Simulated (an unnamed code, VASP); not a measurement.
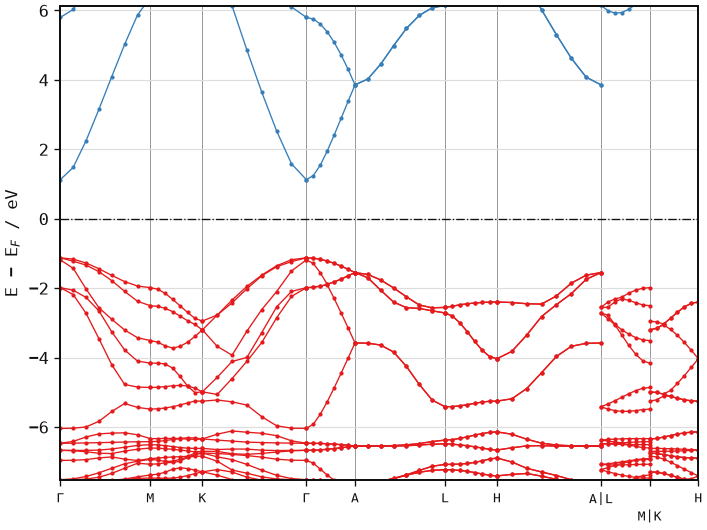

Band structure. Energies are counted from the Fermi level, put mid-gap where there is a gap.

Which system does the plot belong to?
A. Cu₃N, space group Pm-3m, 4 atoms in the cell (cubic a = 3.807 Å); LDA
B. Pt₃Sn, space group Pm-3m (No. 221), 4 atoms in the cell (cubic a = 4.000 Å); LDA
C. wurtzite ZnO, space group P6_3mc, 4 atoms in the cell (a = 3.249 Å, c = 5.206 Å (hexagonal axes)); HSE03

C. A semiconductor. The gap along this path is 2.25 eV and direct: both edges lie at Γ. Two bands meet at the valence-band top at Γ: it is doubly degenerate (spin aside). The next level lies only 0.06 eV lower. The direct gaps are 2.25 eV at Γ and 5.41 eV at A. A hexagonal (primitive) lattice: the path Γ–M–K–Γ–A–L–H–A|L–M|K–H runs through the special points of its Brillouin zone.

Level of theory: HSE03, VASP PAW PBE potentials, release 64 (Zn, O), no spin polarisation, no spin-orbit coupling, 6×6×4 k mesh, 520 eV cutoff, Gaussian smearing of 0.02 eV; code VASP.

The PAW data sets were made with another functional. The k mesh is thin for exact exchange.

One program was a development build of the unnamed code.
